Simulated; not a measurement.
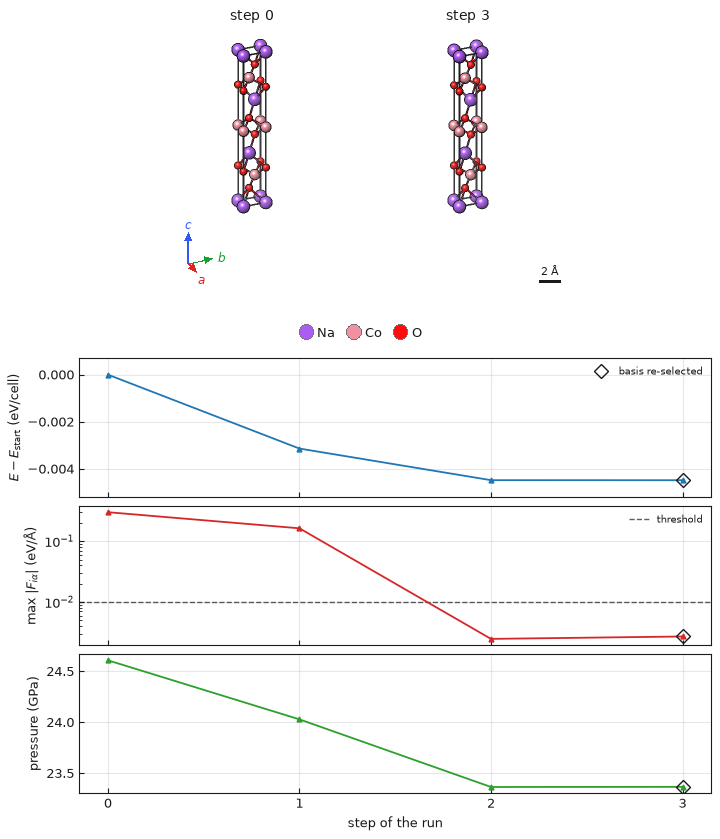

First and last geometry of a relaxation of crystalline NaCoO2 (set up in R-3m), with the history of the run. The picture is a ball-and-stick view of the conventional cell (3 times the calculation's cell), seen slightly off an axis. Lengths and directions refer to the drawn axes.

Case: volume × 0.88, shape and atoms relaxed.

Method: DFT PBE, scalar-relativistic, plane waves, PAW.

Input
```yaml
crystal:
  lattice:
    - [1.4110535598, 0.8146721526, 4.9210861573]
    - [-1.4110535598, 0.8146721526, 4.9210861573]
    - [0.0, -1.6293443052, 4.9210861573]
  atoms:
    - { symbol: Na, position: [0.0, 0.0, 0.0] }
    - { symbol: Co, position: [0.5, 0.5, 0.5] }
    - { symbol: O, position: [0.2318501073, 0.2318501073, 0.2318501073] }
    - { symbol: O, position: [0.7681498927, 0.7681498927, 0.7681498927] }
basis:
  ecutwfc: 420
kpoints:
  mp_grid: { grid: [12, 12, 12] }
hamiltonian:
  xc: pbe
scf:
  occupations: { method: gaussian, width: 0.02 }
output:
  forces: true
  stress: true
  eigenvalues: true
relax:
  adjacent_minimum: "off"
  f_tol: 0.01
  max_steps: 30
  cell: { stress_tol: 0.1, fix: [volume] }
```

Launched with:
```bash
dft run input.yaml --threads 1 --pin off --max-ram 2560MiB --backend cpu --events-out ev --progress --plain --runs-dir out
```

What do the curves and the structures tell?

It converged. After 2 accepted moves (3 points after the start) the energy has fallen by 4.5 meV per cell of the calculation. The largest force component goes from 0.3 to 0.0027 eV/Å. The pressure goes from 24.61 to 23.37 GPa. The SCF was repeated once at an unchanged geometry on a basis and grid sized afresh for the cell, which shifted the energy by less than 0.05 meV per cell of the calculation at most. The largest moves relative to the cell, 0.013 Å, are those of O3 and O4. O4 goes along −c. Na and Co stay in place. The drawn cell changes at constant volume: a = b 2.822 → 2.828 Å (+0.2 %), c 14.763 → 14.699 Å (−0.4 %). Near-neighbour distances that change, for instance: Na1–O3 2.213 → 2.203 Å, Co2–O3 1.892 → 1.900 Å, Na1–Na1 2.822 → 2.828 Å. The space group stays R-3m (No. 166).

```json
{"step": "0", "E − E(0), meV/atom": "0.00", "largest force component, eV/Å": "0.3008", "pressure, GPa": "24.61", "note": ""}
{"step": "1", "E − E(0), meV/atom": "-0.78", "largest force component, eV/Å": "0.1634", "pressure, GPa": "24.03", "note": ""}
{"step": "2", "E − E(0), meV/atom": "-1.12", "largest force component, eV/Å": "0.0025", "pressure, GPa": "23.36", "note": ""}
{"step": "3", "E − E(0), meV/atom": "-1.12", "largest force component, eV/Å": "0.0027", "pressure, GPa": "23.37", "note": "same geometry, new basis"}
```

The PBE fixed-volume relaxation behind this (4 atoms in its input) needed 30 s of wall time on one thread of Arm Neoverse V2, with a peak memory of 0.41 GiB. The host was shared with other jobs. The program was a development build.
